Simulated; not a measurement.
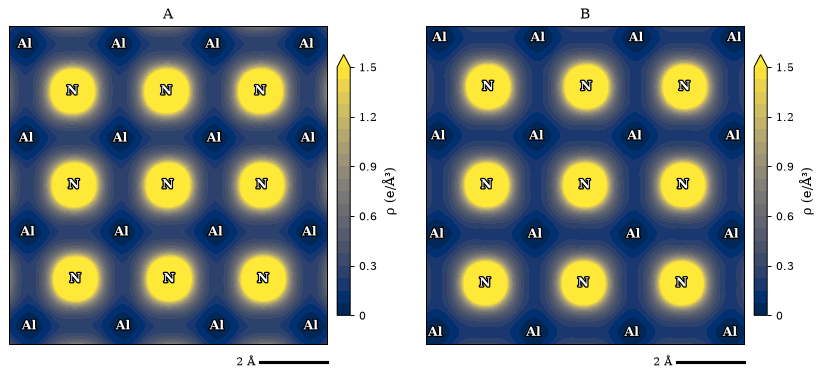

AlN. The valence electron density of two cells that differ in size and shape, on the (011) plane of each (indices in the axes of the calculation cell), at one length scale and on one colour scale; one has 7.9 and the other 8.9 Å³ an atom.

Space group I4/mmm; a cell that goes back to a database of computed crystals (as listed there, or changed since), not necessarily the ambient phase.

Computed with an electronic-structure code, DFT PBE, scalar-relativistic, plane waves, PAW.

The larger cell:

```
Al N
1.0
     0.00000    2.06504    2.09555
     2.06504    0.00000    2.09555
     2.06504    2.06504    0.00000
Al N
1 1
Direct
  0.50000 0.50000 0.50000
  0.00000 0.00000 0.00000
```

The smaller cell: a = 2.813 Å, b = 2.813 Å, c = 2.834 Å, α = 59.75°, β = 59.75°, γ = 60.51°.

**Which panel shows the smaller cell, and what does the compression change?**

Panel A is the smaller cell, by 11 % in volume. From the larger cell to the smaller, the shortest Al–N contact goes from 2.07 to 1.97 Å, and the density at its midpoint from 0.49 to 0.57 e/Å³; the pressure goes from −13 to 18 GPa; the Kohn–Sham gap goes from 3.8 eV to 4.9 eV.

Two timed runs behind this (PBE single point; inputs of 2 atoms) took 1.1 s of wall time each, on one thread of AMD EPYC 7R13 (Zen 3). Launch command: `dft run input.yaml --threads 1 --pin off --max-ram 2560MiB --backend cpu --events-out ev --progress --plain --runs-dir out`. The hosts were shared with other jobs. The program was a development build.
